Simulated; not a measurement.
# TlBi₂: what the electrons do

Space group P6/mmm. The cell comes from a database of computed structures, not from a measurement.

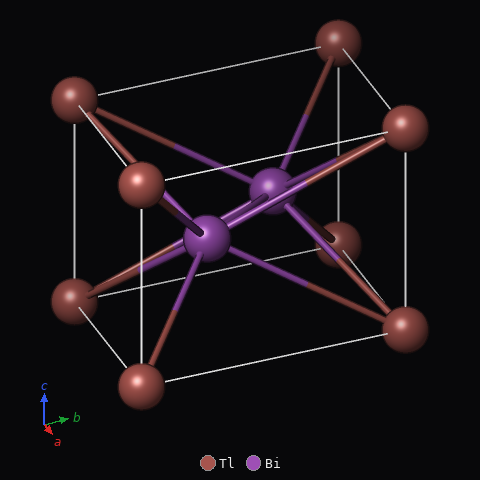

The conventional cell.

Input file:

```
crystal:
  lattice:
    - [5.7086645028, 0.0, 0.0]
    - [-2.8543322514, 4.9438484811, 0.0]
    - [0.0, 0.0, 3.39375558]
  atoms:
    - { symbol: Tl, position: [0.0, 0.0, 0.0] }
    - { symbol: Bi, position: [0.66666667, 0.33333333, 0.5] }
    - { symbol: Bi, position: [0.33333333, 0.66666667, 0.5] }
basis:
  ecutwfc: 420
  fft_grid_basis: typed
kpoints:
  mp_grid: { grid: [9, 9, 10] }
hamiltonian:
  xc: pbe
  pseudopotentials: { kind: paw }
scf:
  occupations: { method: gaussian, width: 0.05 }
output:
  forces: true
  stress: true
  eigenvalues: true
  bader: true
  write_density: true
  volumetric_format: npy
  elf: true
```

Launched as:

```sh
dft run input.yaml --threads 1 --pin off --max-ram 2560MiB --backend cpu --events-out ev --progress --plain --runs-dir out
```

The picture shows the conventional cell (a = 5.71 Å, b = 5.71 Å, c = 3.39 Å, α = 90.00°, β = 90.00°, γ = 120.00°).

These are results of an electronic-structure code, DFT PBE, scalar-relativistic, plane waves, PAW, not measurements.

Core electrons are frozen (PAW), so the maps are meaningful between the atoms, not at the nuclei.

### 1. Bonding charge

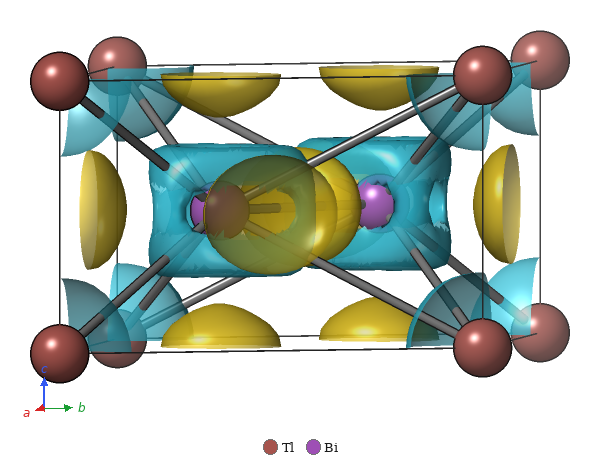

Deformation density (self-consistent density less superposed neutral spherical atoms): yellow surfaces at +0.01 and cyan ones at −0.01 e/Å³, in the conventional cell seen at an oblique angle (the regions close to the nuclei are left out). Cores are masked to 0.9 Å (Tl) and 0.9 Å (Bi).

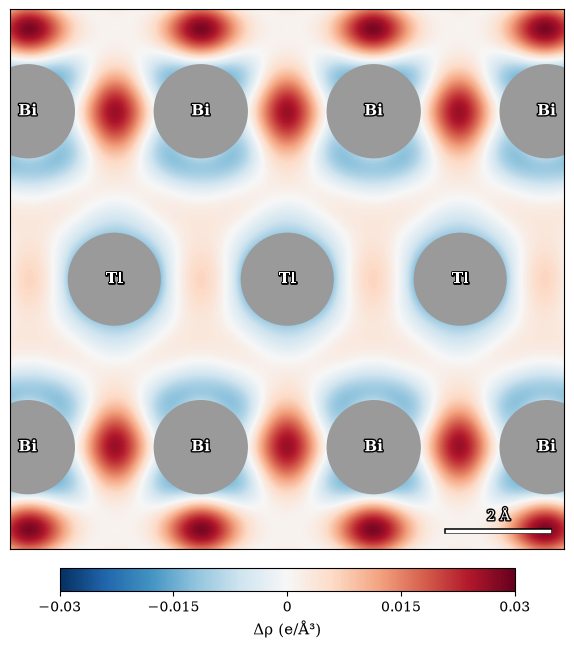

The same field as a map on the (110) plane of the conventional cell, with grey discs over the atomic cores.

> Read the map: where is density gained and where lost?

Bi–Bi (3.30 Å): Δρ is +0.03 e/Å³ at the midpoint. Tl–Tl (3.39 Å): Δρ is +0.007 e/Å³ at the midpoint. Over the whole cell, outside the masked cores, the largest gain, 0.03 e/Å³, lies 1.6 Å from a bismuth nucleus, and the largest loss lies at the edge of the masked core of Bi. In all about 0.08 e an atom is rearranged against the free atoms.

### 2. Change of volume

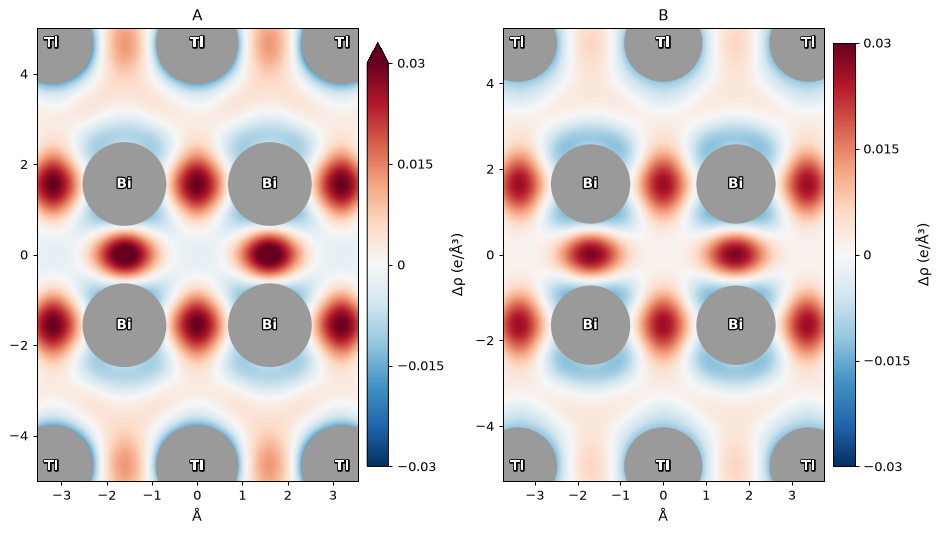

TlBi₂: deformation density on the (110) plane of the conventional cell at two volumes, with the same fractional coordinates and one colour scale. Grey discs cover the cores.

> How do the two volumes compare, and how does the bonding charge respond?

B is the larger cell: A has 85 % of the volume of B.
From B to A, Bi–Bi goes from 3.30 to 3.12 Å, and Δρ at its midpoint from +0.028 to +0.034 e/Å³.
From B to A, Tl–Tl goes from 3.39 to 3.21 Å, and Δρ at its midpoint from +0.007 to +0.013 e/Å³.
The pressure is 1 GPa in B and 11 GPa in A.
The rearranged charge is 0.08 e an atom in B and 0.08 e in A.

### 3. Moving an atom

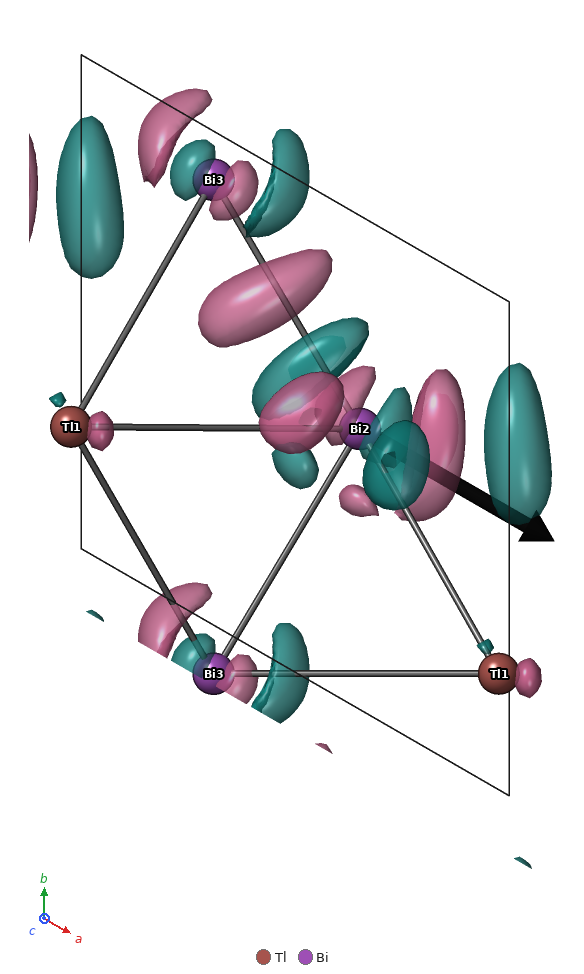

Bi2 was moved by 0.05 Å along [1 0 0] in the axes of the cell drawn (arrow, not to scale). Change of the density less the rigid motion of the neutral atom's own density: teal surfaces at +0.001 and pink ones at −0.001 e/Å³, in the cell of the calculation (origin moved) seen along the c axis.

> Describe the electronic response.

About 0.02 e is rearranged in the cell. Outside the cores the largest gain lies at the edge of the masked core of Bi, and the largest loss lies there too, on other sides.

> How much does the computed force on the atom change?

The force on it changes by 0.11 eV/Å along the move, against it: a stiffness of about 2.1 eV/Å² for this sublattice shift.

### 4. Putting it together

The two pressures give a mean stiffness −ΔP/Δln V of about 65 GPa over this range, with the atoms held at their fractional positions.

Run times: 3 timed runs behind this (inputs of 3 atoms) took 33 s to 1.9 min of wall time each, on one thread of Arm Neoverse N1. The hosts were shared with other jobs. The program was a development build.
